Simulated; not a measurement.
LiRhO2

```cif
data_structure
_symmetry_space_group_name_H-M 'P 1'
_symmetry_Int_Tables_number 1
_cell_length_a 2.9945
_cell_length_b 2.9945
_cell_length_c 14.1791
_cell_angle_alpha 90.000
_cell_angle_beta 90.000
_cell_angle_gamma 120.000
_cell_volume 110.11
loop_
_atom_site_label
_atom_site_type_symbol
_atom_site_fract_x
_atom_site_fract_y
_atom_site_fract_z
_atom_site_occupancy
Rh1 Rh 0.00000 0.00000 0.00000 1
Rh2 Rh 0.66667 0.33333 0.33333 1
Rh3 Rh 0.33333 0.66667 0.66667 1
Li1 Li 0.33333 0.66667 0.16667 1
Li2 Li 0.00000 0.00000 0.50000 1
Li3 Li 0.66667 0.33333 0.83333 1
O1 O 0.00000 0.00000 0.25000 1
O2 O 0.66667 0.33333 0.58333 1
O3 O 0.33333 0.66667 0.91667 1
O4 O 0.66667 0.33333 0.08333 1
O5 O 0.33333 0.66667 0.41667 1
O6 O 0.00000 0.00000 0.75000 1
```

Space group R-3m; not relaxed (largest force 1.0 eV/Å); computed pressure about 3 GPa in this cell; the program warned that a starting moment wasn't kept.

The calculation used DFT, PAW plane waves, PBE, spin-orbit.

Q: What can the converged electron localisation function tell about the bonding?

A: Rh–O (2.09 Å): the ELF peaks at about 0.85 in the valence shell of O, 0.6 Å from its nucleus, and is about 0.15 at the midpoint.
Li–O (2.09 Å): the ELF peaks at about 0.85 in the valence shell of O, 0.6 Å from its nucleus, and falls to about 0 next to Li: a closed-shell, largely ionic contact.

Q: How much charge does the calculation move between the atoms?

A: Electrons move from Rh and Li towards O. Bader charges: Rh +1.18, Li +0.90 and O −1.04 e.

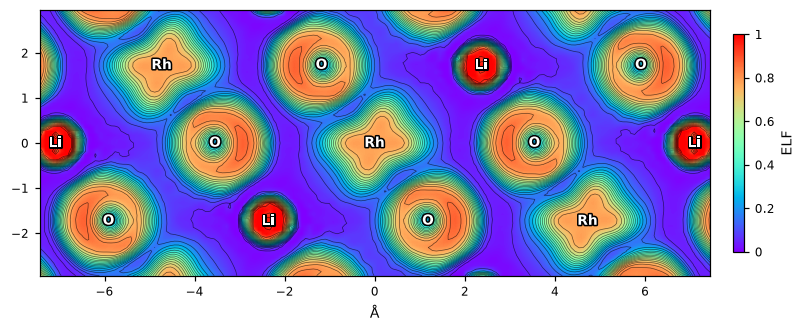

Computed electron localisation function on the (110) plane of the conventional cell. 

Core electrons are frozen (PAW), and the valence fields are smoothed inside the atomic spheres.

Timing: the run behind this (4 atoms in its input) took 56 s of wall time on 2 threads (processor not recorded). The program was a development build.
